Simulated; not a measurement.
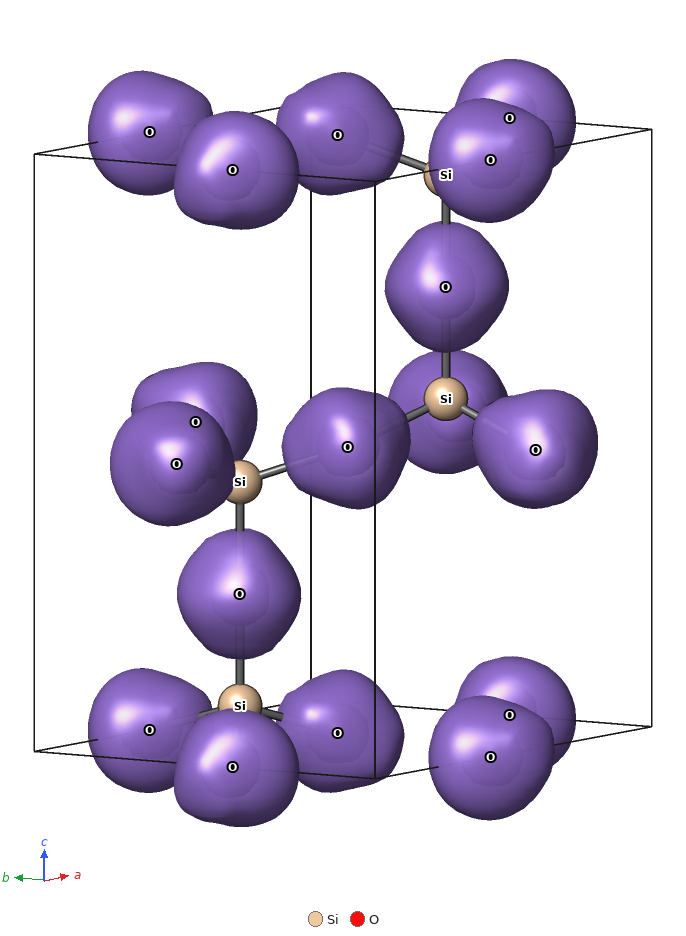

Figure. SiO2. Isosurface of the ELF at 0.75 (purple), seen at an oblique angle. Only the valence region is drawn (cores and ρ < 0.01 e/Å³ removed). Sticks mark near contacts.

Space group P6₃22; a structure from a database of computed crystals, not necessarily the ambient phase.

Method: DFT PBE, scalar-relativistic, plane waves, PAW.

In a PAW calculation such maps are meaningful between the atoms, not at the nuclei.

What do the ELF domains correspond to?

The ELF exceeds this value in eight regions on O in which the atom's valence shell and bonds are merged, counted in one cell of 12 atoms. Any copies at cell faces, edges or corners count once.

Values along the shortest contacts:
Si–O (1.62 Å): the ELF peaks at about 0.85 between the atoms, as expected for a short, strongly polar bond.

Metal or insulator at this level of theory?

It is gapped, with a Kohn–Sham gap of 5.5 eV on the k-point mesh (the band edges may lie off the mesh, which would make the gap smaller).

A run of the PBE cell relaxation behind this (12 atoms in its input) took 62 s (wall time) on 2 threads of Intel Xeon Platinum 8259CL (Skylake/Cascade Lake), with a peak memory of 0.56 GiB. The host was shared, so the time is rough. The program was a development build.
